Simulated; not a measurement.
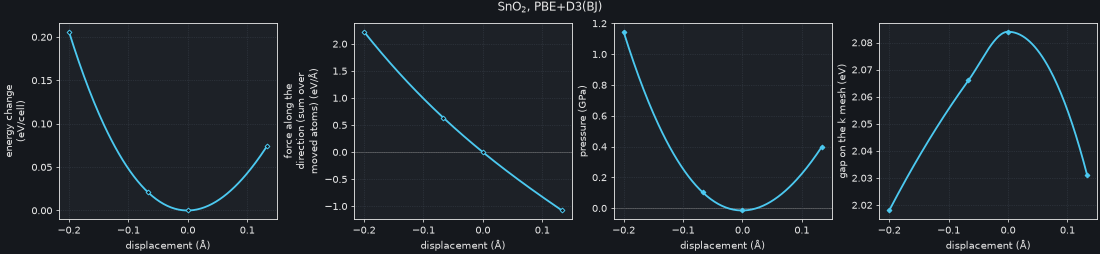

Computed with an electronic-structure code: one atom of a crystal moved along a line, all else fixed, by plane-wave density functional theory with PAW datasets, free energies less that of the undisturbed cell, pressure positive in compression; scalar-relativistic. Level: PBE with D3(BJ), no spin polarisation.

- wave cutoff: 420 eV
- k mesh: 12×12×4
- occupations: Gaussian
- smearing width: 0.05 eV
- k shift: (0, 0, 0) (mesh steps)
- start: relaxed
- moved atom: 3
- direction: (0.7071, 0.7071, 0) (Cartesian unit vector)

The given structure:
```yaml
crystal:
  lattice:
    - [3.21157, 0.00000, 0.00000]
    - [-1.60579, 2.78130, 0.00000]
    - [0.00000, 0.00000, 10.34276]
  atoms:
    - { symbol: Sn, position: [0.00000, 0.00000, 0.50000] }
    - { symbol: Sn, position: [0.00000, 0.00000, 0.00000] }
    - { symbol: O, position: [0.66667, 0.33333, 0.40187] }
    - { symbol: O, position: [0.66667, 0.33333, 0.09813] }
    - { symbol: O, position: [0.33333, 0.66667, 0.59813] }
    - { symbol: O, position: [0.33333, 0.66667, 0.90187] }
```

Figure. Energy change, force along the direction (sum over moved atoms), pressure and gap on the k mesh against displacement for SnO₂, space group P6_3/mmc (No. 194).

The energy rises on both sides of the starting structure, which is therefore the lowest of these points. The energy change is 0.2061 eV/cell at displacement −0.2000 Å and 0.0742 eV/cell at 0.1333 Å; the lowest computed point is at displacement 0.0000 Å (0.0000 eV/cell), and no other minimum shows among the points. The force along the direction (sum over moved atoms) falls from 2.23 eV/Å at displacement −0.2000 Å to −1.08 eV/Å at 0.1333 Å, and changes sign near 0.00 Å. The pressure goes from 1.146 GPa at displacement −0.2000 Å to 0.397 GPa at 0.1333 Å, not monotonically, with a low of −0.015 GPa at 0.0000 Å. The gap on the k mesh stays open and runs from 2.018 eV at displacement −0.2000 Å to 2.031 eV at 0.1333 Å, with its largest value, 2.084 eV, at 0.0000 Å.

Cost: 4 of the runs behind this (PBE+D3(BJ) single point; inputs of 6 atoms) needed 11 s to 1.7 min of wall time each, on one thread of Arm Neoverse V1. Launch command: `dft run input.yaml --threads 1 --pin off --max-ram 2560MiB --backend cpu --events-out ev --progress --plain --runs-dir out`. The hosts were shared with other jobs. The program was a development build.
